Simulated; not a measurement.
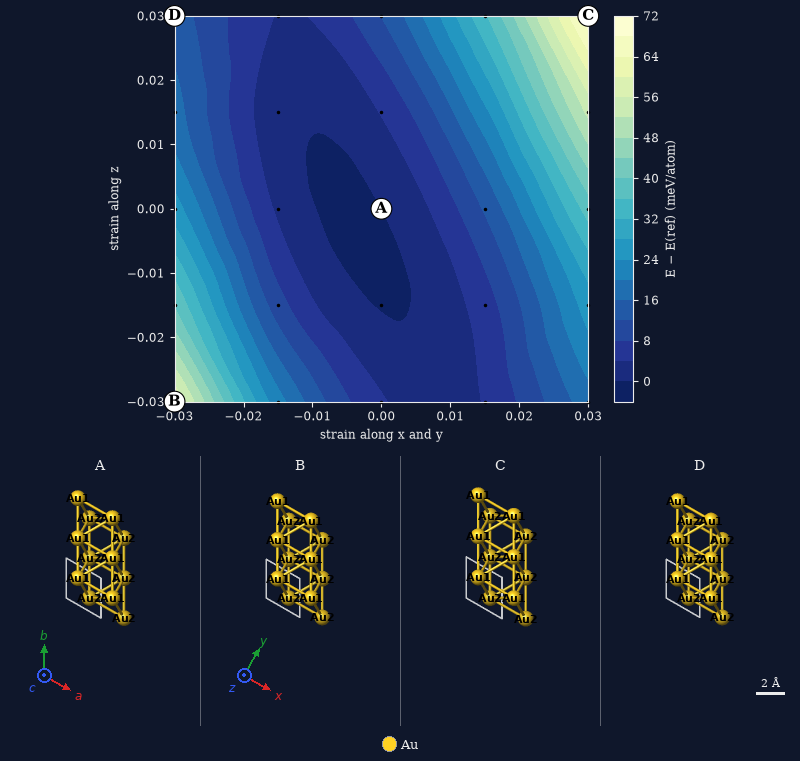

Energy scan for solid Au (P6_3/mmc), in which the cell is strained equally along x and y and separately along z, with the atoms kept at their fractional coordinates. x, y and z are the Cartesian axes of the input. The map is interpolated between the computed points (dots). The lettered frames are marked on it. The picture is a ball-and-stick view of the cell of the calculation, repeated 2 × 3 × 2 with one cell outlined, seen along the c axis.

Level of theory: DFT r2SCAN, scalar-relativistic, plane waves, PAW. Settings: plane-wave cutoff 500 eV; k-point mesh 18 × 18 × 10; occupations gaussian; smearing width 0.15 eV; no spin polarisation. Energies (free energies at the smearing named) are counted from the cell as listed in its source, which wasn't relaxed.

**Where is the lowest point of the map, and what else does it tell?**

In pairs of (strain along x and y; strain along z): the lowest computed point lies at (0.000, −0.015) (−0.2 meV/atom), the highest at (0.030, 0.030) (70.7 meV/atom). The valley is tilted: raising the in-plane strain is made harder by raising the strain along z. Over the ranges scanned the energy rises more along the first axis, the in-plane strain. The pressure runs from −11.2 GPa at (0.030, 0.030) to 15.4 GPa at (−0.030, −0.030). The frames lie at A (0.000, 0.000): 0.0 meV/atom, B (−0.030, −0.030): 59.5 meV/atom, C (0.030, 0.030): 70.7 meV/atom, D (−0.030, 0.030): 13.9 meV/atom.

The computed points:

Rows: strain along x and y; columns: strain along z; values in meV/atom; a dash marks a point that wasn't computed.

|  | −0.030 | −0.015 | 0.000 | 0.015 | 0.030 |
| --- | --- | --- | --- | --- | --- |
| −0.030 | 59.5 | 39.7 | 25.9 | 17.6 | 13.9 |
| −0.015 | 21.7 | 9.9 | 3.3 | 1.5 | 3.8 |
| 0.000 | 4.5 | −0.2 | 0.0 | 4.2 | 12.1 |
| 0.015 | 4.3 | 6.2 | 12.5 | – | 35.4 |
| 0.030 | 18.2 | 25.9 | 37.8 | 52.9 | 70.7 |

Time and hardware: 24 of the runs behind this (r2SCAN single point; inputs of 2 atoms) took 19 to 36 s of wall time each (median 24 s), on one thread of Intel Xeon Platinum 8259CL (Skylake/Cascade Lake) or Intel Xeon at 2.5 GHz (Skylake/Cascade Lake). Launch command: `dft run input.yaml --threads 1 --pin off --max-ram 2560MiB --backend cpu --events-out ev --progress --plain --runs-dir out`. The hosts were shared, so the times are rough. The program was a development build.
